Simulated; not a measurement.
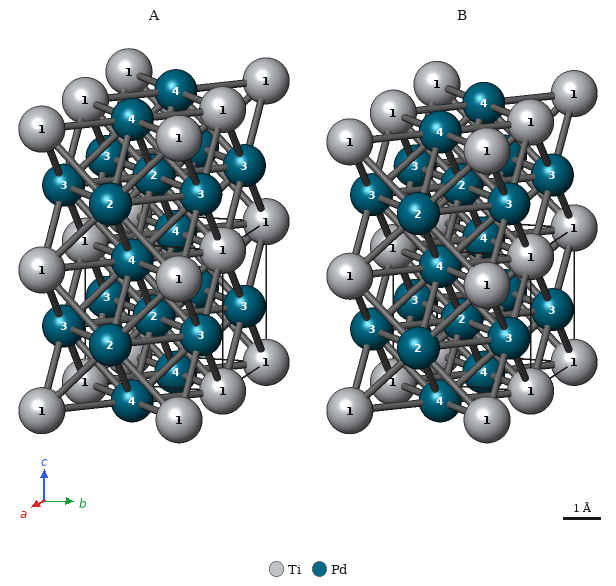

Two geometries of a crystal of TiPd3 (set up in Pm-3m): one is the relaxed structure, the other was perturbed away from it. A ball-and-stick model of the cell of the calculation, repeated 2 × 1 × 2 with one cell outlined, seen slightly off an axis.

These are results of an electronic-structure code, DFT r2SCAN, scalar-relativistic, plane waves, PAW, not measurements. Set-up: plane-wave cutoff 500 eV; k-point mesh 14 × 14 × 14; occupations gaussian; smearing width 0.1 eV; no spin polarisation.

### Which one is perturbed?

Structure B is the perturbed one. Strain along c alone, −4.5 %, is applied. Symmetry leaves the atoms no freedom, so this is a single point. The energy rises by 28.8 meV per atom. Pressure: 0.0 GPa before, 10.4 GPa after. The principal stresses (compression positive) are 14.6 GPa along c and 8.4 GPa across it. All forces vanish by symmetry. It is metallic before and after. Near-neighbour distances before and after: Pd–Ti 2.753 → 2.691 to 2.753 Å, Pd–Pd 2.753 → 2.691 to 2.753 Å. The space group (tolerance 0.01 Å) goes from Pm-3m (No. 221) to P4/mmm (No. 123).

Timing: of two of the runs behind this (r2SCAN single point; inputs of 4 atoms), the shorter needed 36 s of wall time and the longer 88 s, on one thread of Arm Neoverse V1. The hosts were shared, so the times are rough. The program was a development build.
